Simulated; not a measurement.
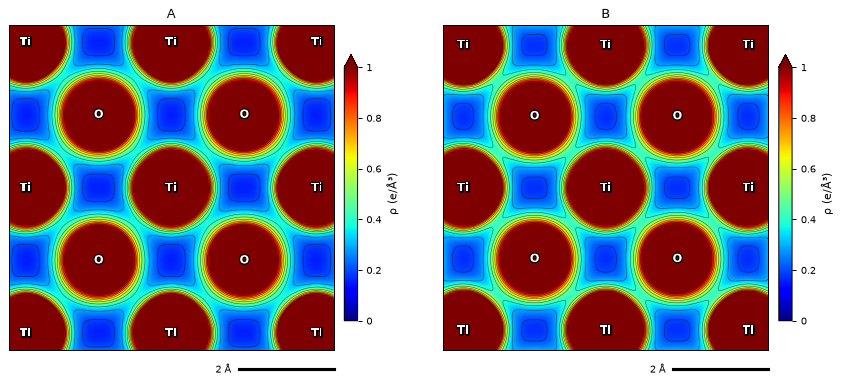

TiO. The valence electron density of two cells that differ in size, on the (011) plane of each (indices in the axes of the calculation cell), at one length scale and on one colour scale: A has 10.2 Å³ an atom and B 9.6.

All numbers below come from DFT, PBE, PAW with the program's default frozen-core files, scalar-relativistic.

The larger cell:

```xyz
2
Lattice="0.0000 2.1678 2.1678 2.1678 0.0000 2.1678 2.1678 2.1678 0.0000" Properties=species:S:1:pos:R:3 pbc="T T T"
Ti    0.0000    0.0000    0.0000
O     2.1678    2.1678    2.1678
```

The smaller cell: a = 3.005 Å, b = 3.005 Å, c = 3.005 Å, α = 60.00°, β = 60.00°, γ = 60.00°.

> What changes from the larger cell to the smaller?

From the larger cell to the smaller, the shortest Ti–O contact goes from 2.17 to 2.12 Å, and the density at its midpoint from 0.38 to 0.42 e/Å³; the pressure goes from −8 to 5 GPa.

Timing: of two timed runs behind this (inputs of 2 atoms), the shorter needed 8.3 s of wall time and the longer 9.1 s, on one thread of Arm Neoverse N1. The hosts were shared, so the times are rough. The program was a development build.
